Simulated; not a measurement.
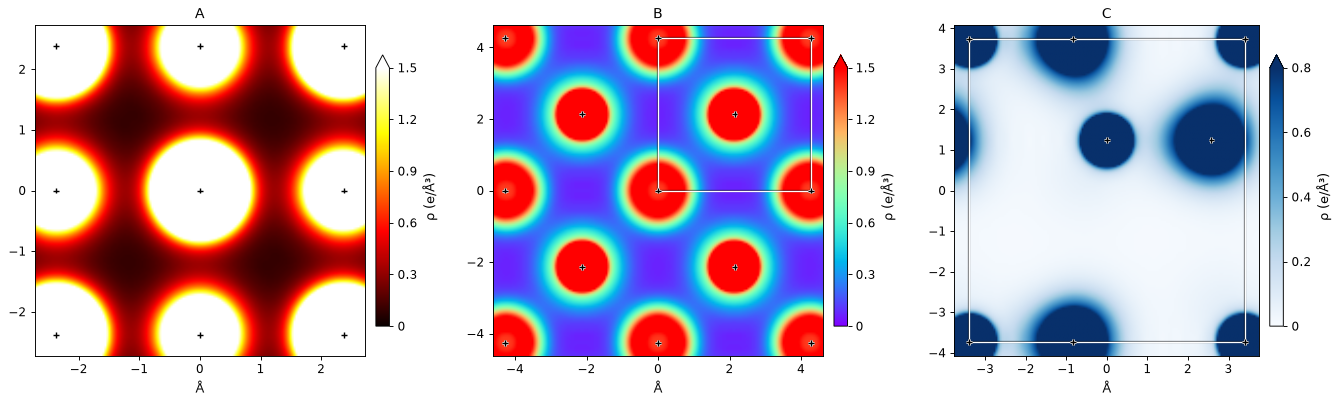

The valence pseudo-density of 3 systems, each on a plane through atoms (crosses mark nuclei in the plane).

Level of theory: DFT, PBEsol, PAW with the program's default frozen-core files, scalar-relativistic.

System 1: CdO, the (100) plane of the conventional cell. Space group Fm-3m; computed pressure about −6 GPa in this cell.

```
Cd O
1.0
     4.75810    0.00000    0.00000
     0.00000    4.75810    0.00000
     0.00000    0.00000    4.75810
Cd O
4 4
Direct
  0.00000 0.00000 0.00000
  0.50000 0.50000 0.00000
  0.50000 0.00000 0.50000
  0.00000 0.50000 0.50000
  0.50000 0.00000 0.00000
  0.00000 0.50000 0.00000
  0.00000 0.00000 0.50000
  0.50000 0.50000 0.50000
```

System 2: MgSe, the (110) plane of the conventional cell. Space group P6₃mc; a structure from a database of computed crystals, not necessarily the ambient phase; changed on purpose from its base cell (equal xx and yy strain of +2 %, PAW files).

```cif
data_structure
_symmetry_space_group_name_H-M 'P 1'
_symmetry_Int_Tables_number 1
_cell_length_a 4.3059
_cell_length_b 4.3059
_cell_length_c 6.8167
_cell_angle_alpha 90.000
_cell_angle_beta 90.000
_cell_angle_gamma 120.000
_cell_volume 109.45
loop_
_atom_site_label
_atom_site_type_symbol
_atom_site_fract_x
_atom_site_fract_y
_atom_site_fract_z
_atom_site_occupancy
Mg1 Mg 0.66667 0.33333 0.49831 1
Mg2 Mg 0.33333 0.66667 0.99831 1
Se1 Se 0.66667 0.33333 0.87669 1
Se2 Se 0.33333 0.66667 0.37669 1
```

System 3: LaSe, the (001) plane of the conventional cell. Space group I4/mmm; changed on purpose from its base cell (zz strain of -2 %, PAW files); computed without spin polarisation.

```
La Se
1.0
     3.02400   -3.02400    0.00000
     3.02400    3.02400    0.00000
     0.00000    0.00000    5.92704
La Se
2 2
Direct
  0.00000 0.00000 0.00000
  0.50000 0.50000 0.50000
  0.50000 0.50000 0.00000
  0.00000 0.00000 0.50000
```

Q: Which map belongs to which system?

A: Panel A is system 1, CdO: the plane holds Cd and O. Cd–O (2.38 Å): ρ at the midpoint is about 0.34 e/Å³. Panel B is system 3, LaSe: the plane holds La and Se. La–Se (3.02 Å): ρ at the midpoint is about 0.22 e/Å³. Panel C is system 2, MgSe: the plane holds Mg and Se. Mg–Se (2.58 Å): ρ is about 0.35 e/Å³ halfway.

Cost: 3 timed runs behind this (inputs of 2 to 4 atoms) took 2 to 11 s of wall time each, on one thread of Arm Neoverse V2 or Intel Xeon 6975P-C (Granite Rapids). Launch command of the longest: `dft run input.yaml --threads 1 --pin off --max-ram 6144MiB --backend cpu --events-out ev --progress --plain --runs-dir out`. The hosts were shared with other jobs. The program was a development build.
